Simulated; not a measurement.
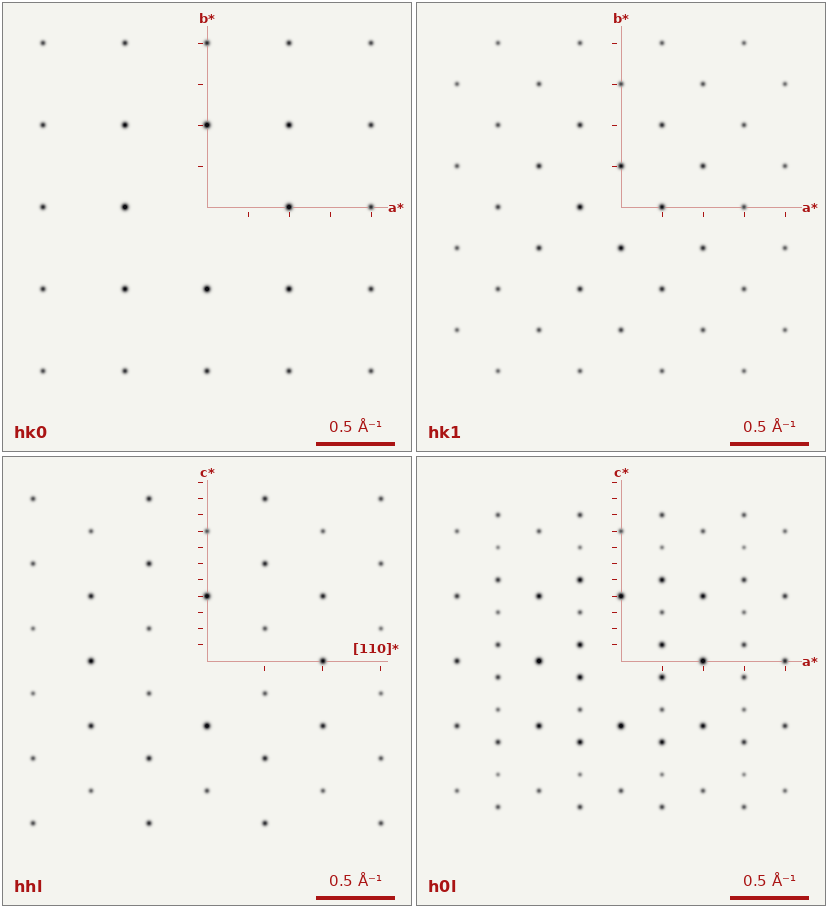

Simulated precession-type sections (X-rays; kinematic intensities, B = 0.5 Å²). The ticks mark integer indices of the conventional cell.

The compound is TiO2. Structure: the input geometry of an electronic-structure calculation (not necessarily at equilibrium).

What cell do the layers give?

a* = 0.263, b* = 0.263, c* = 0.104 Å⁻¹; the cell is tetragonal with a = 3.80 Å, c = 9.61 Å.

Which reflection conditions do the layers show?

Reflections are present only under these conditions. hkl: h + k + l = 2n; hk0: h = 2n, k = 2n; h0l: h + l = 2n; hhl: 2h + l = 4n; h00: h = 2n; 00l: l = 4n. The lattice is body-centred (I). Further gaps, such as 2 0 2, 2 0 6, 4 0 2, come from atoms on special positions, not from the group's general conditions.

Which space groups fit?

The intensities have Laue symmetry 4/mmm (the hk0 layer shows 4mm, hk1 shows 4mm). With these conditions only I4_1/amd (No. 141) fits.

Run time: the calculation behind this (6 atoms in its input) took 9.4 s of wall time on 2 threads (processor not recorded). The program was a development build.
